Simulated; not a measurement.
Consider InP.

```cif
data_structure
_symmetry_space_group_name_H-M 'P 1'
_symmetry_Int_Tables_number 1
_cell_length_a 4.0826
_cell_length_b 4.0826
_cell_length_c 6.3511
_cell_angle_alpha 90.000
_cell_angle_beta 90.000
_cell_angle_gamma 90.000
_cell_volume 105.86
loop_
_atom_site_label
_atom_site_type_symbol
_atom_site_fract_x
_atom_site_fract_y
_atom_site_fract_z
_atom_site_occupancy
In1 In 0.00000 0.00000 0.00000 1
In2 In 0.50000 0.50000 0.50000 1
P1 P 0.00000 0.50000 0.25000 1
P2 P 0.50000 0.00000 0.75000 1
```

Space group I-4m2.

Method: DFT PBE, scalar-relativistic, plane waves, PAW.

### What can the converged valence pseudo-density and electron localisation function tell about the bonding?

In–P (2.59 Å): ρ is about 0.42 e/Å³ halfway; the ELF peaks at about 0.90 in the valence shell of P, 0.9 Å from its nucleus, and is about 0.55 at the midpoint.

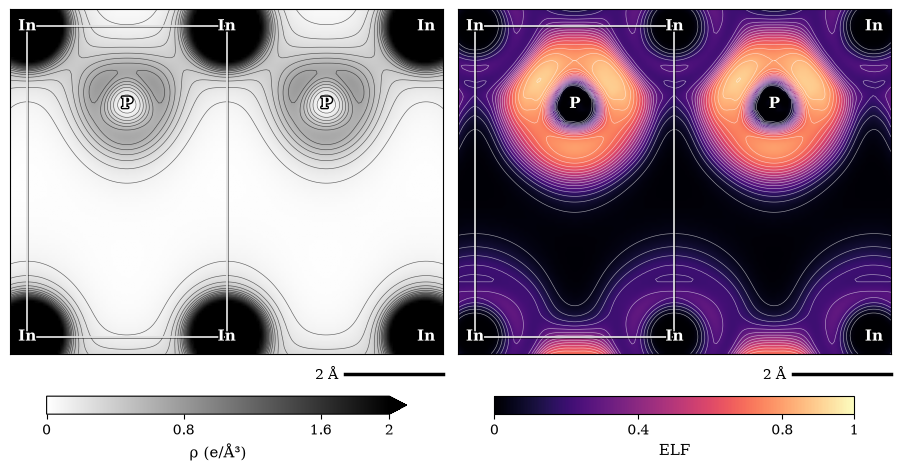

Computed valence pseudo-density and electron localisation function on the (010) plane of the conventional cell, in this order. 

The density is the valence pseudo-density of a PAW calculation; it isn't the true density close to the nuclei.

Timing: the PBE single point behind this (2 atoms in its input) took 7.3 s of wall time on one thread of Intel Xeon 6975P-C (Granite Rapids), with a peak memory of 0.47 GiB. Command: `dft run input.yaml --threads 1 --pin off --max-ram 2560MiB --backend cpu --events-out ev --progress --plain --runs-dir out`. The host was shared, so the time is rough. The program was a development build.
